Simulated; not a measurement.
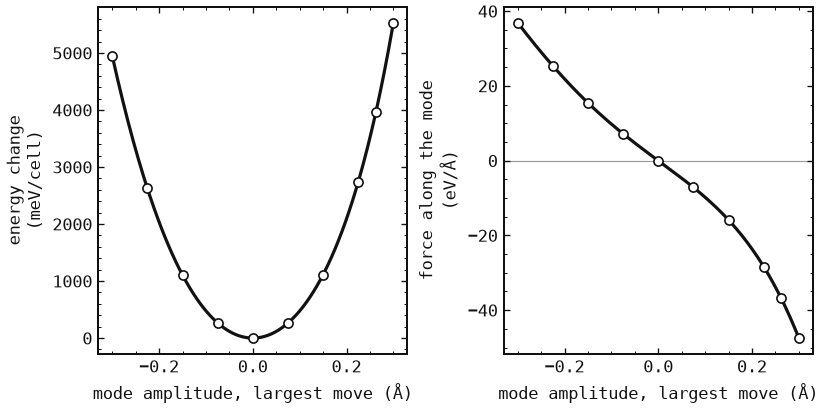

Figure. Energy change and force along the mode against mode amplitude for Ga₂O₃, space group R-3c (No. 167).

The energy rises on both sides of the starting structure, which is therefore the lowest of these points. The energy change is 4949.9 meV/cell at mode amplitude −0.3000 Å and 5531.1 meV/cell at 0.3000 Å; the lowest computed point is at mode amplitude 0.0000 Å (0.0 meV/cell). The force along the mode falls from 36.9 eV/Å at mode amplitude −0.3000 Å to −47.5 eV/Å at 0.3000 Å, and changes sign near 0.000 Å. The harmonic force constant k (E = k x²/2 near the start) is 92.7 eV/Å². The phonon wavenumber is 286 cm⁻¹.

How it was computed, with an electronic-structure code: a normal mode of the cell frozen into a crystal at growing amplitude, by plane-wave density functional theory with PAW datasets, free energies less that of the undisturbed cell; scalar-relativistic. Level: r2SCAN, no spin polarisation.

```
       setting                   value
   wave cutoff                  500 eV
        k mesh                   6×6×6
   occupations                Gaussian
smearing width                 0.05 eV
       k shift  (0, 0, 0) (mesh steps)
         start                 relaxed
```

Structure:
```xyz
10
Lattice="2.4923 1.4389 4.4807 -2.4923 1.4389 4.4807 0.0000 -2.8779 4.4807" Properties=species:S:1:pos:R:3 pbc="T T T"
Ga    0.0000    0.0000    4.7773
Ga    0.0000    0.0000    1.9437
Ga    0.0000    0.0000    8.6647
Ga    0.0000    0.0000   11.4983
O    -0.9788    1.4389    7.8412
O    -0.7567   -1.5672    7.8412
O     1.7356    0.1282    7.8412
O     0.9788   -1.4389    5.6008
O     0.7567    1.5672    5.6008
O    -1.7356   -0.1282    5.6008
```

Displacement pattern for amplitude 1 (x, y, z for each atom, in the order of the cell):
| atom | x | y | z |
| --- | --- | --- | --- |
| Ga1 | −0.78 | 0.47 | 0.00 |
| Ga2 | −0.65 | −0.65 | 0.00 |
| Ga3 | 0.78 | −0.47 | 0.00 |
| Ga4 | 0.65 | 0.65 | 0.00 |
| O5 | 1.00 | −0.01 | −0.09 |
| O6 | 0.10 | −0.39 | 0.69 |
| O7 | 0.22 | 0.57 | −0.60 |
| O8 | −1.00 | 0.01 | 0.09 |
| O9 | −0.10 | 0.39 | −0.69 |
| O10 | −0.22 | −0.57 | 0.60 |

Timing: 10 of the runs behind this (r2SCAN single point; inputs of 10 atoms) took 8.3 to 40 s of wall time each (median 30 s), on 2 threads of virtual AMD Turin (Zen 5). Launch command: `dft run input.yaml --threads 2 --pin off --max-ram 5120MiB --backend cpu --events-out ev --progress --plain --runs-dir out`. The hosts were shared, and the program was a development build.
